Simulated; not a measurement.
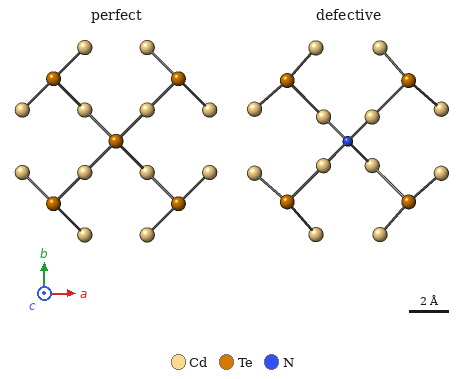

Left: perfect CdTe. Right: the same region with one point defect, after relaxing the atoms in a supercell of 32 sites. Style: ball-and-stick. Shown: the atoms within 6.0 Å of one point, in a slice 5.0 Å thick across the line of sight, along the c axis.

Method: DFT LDA, scalar-relativistic, plane waves, PAW. Settings: plane-wave cutoff 420 eV; k-point mesh 2 × 2 × 2; occupations gaussian; smearing width 0.01 eV; mesh shifted by (0.5, 0.5, 0.5); collinear spin. The cell is small and the k-mesh coarse, so the numbers are rough. The axes drawn are those of the host's conventional cell.

What kind of defect was made?

Answer. A tellurium atom is replaced by nitrogen.

The charge state of the cell is 0.

What does the relaxation do around it?

Answer. In the host the Te atom has 4 Cd at 2.78 Å; the N atom ends with 4 Cd at 2.16 Å. Of the host's atoms, a cadmium atom moves furthest from its site, by 0.62 Å.

Wall time of the runs with 32 atoms in the input, where recorded: LDA single point, 48 s; LDA relaxation, 28 min. They ran on 4 threads of Intel Xeon at 2.7 GHz. This isn't a like-for-like benchmark. The machines were shared, so the times are rough. The program was a development build.
